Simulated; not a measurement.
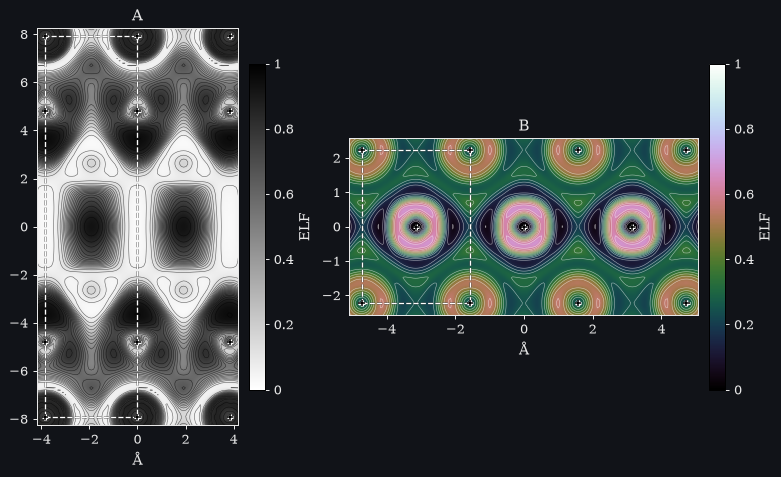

The ELF of 2 systems, each on a plane through atoms (crosses mark nuclei in the plane).

Method: Kohn-Sham DFT of a periodic cell, HSE03, built-in PAW.

System 1: TiPd, the (110) plane of the conventional cell. Space group Pm-3m.

```cif
data_structure
_symmetry_space_group_name_H-M 'P 1'
_symmetry_Int_Tables_number 1
_cell_length_a 3.1529
_cell_length_b 3.1529
_cell_length_c 3.1529
_cell_angle_alpha 90.000
_cell_angle_beta 90.000
_cell_angle_gamma 90.000
_cell_volume 31.34
loop_
_atom_site_label
_atom_site_type_symbol
_atom_site_fract_x
_atom_site_fract_y
_atom_site_fract_z
_atom_site_occupancy
Pd1 Pd 0.00000 0.00000 0.00000 1
Ti1 Ti 0.50000 0.50000 0.50000 1
```

System 2: CaSi2, the (100) plane of the conventional cell. Space group R-3m; a structure from a database of computed crystals, not necessarily the ambient phase.

Match each panel to its system.

Panel A is system 2, CaSi2: the plane holds Ca and Si. Ca–Si (3.12 Å): the ELF peaks at about 0.55 in the valence shell of Si, 1.0 Å from its nucleus, and is about 0.20 at the midpoint (no localised pair shows between them). Panel B is system 1, TiPd: the plane holds Pd and Ti. Ti–Pd (2.73 Å): the ELF is about 0.30 at the midpoint; no localised pair shows between them.

Wall times: HSE03 cell relaxation (2 atoms), 29 s; HSE03 band structure (3 atoms), 90 s. They ran on 2 threads of Intel Xeon Platinum 8488C (Sapphire Rapids). The times give a sense of scale, and aren't a controlled comparison. The hosts were shared, so the times are rough. The program was a development build.
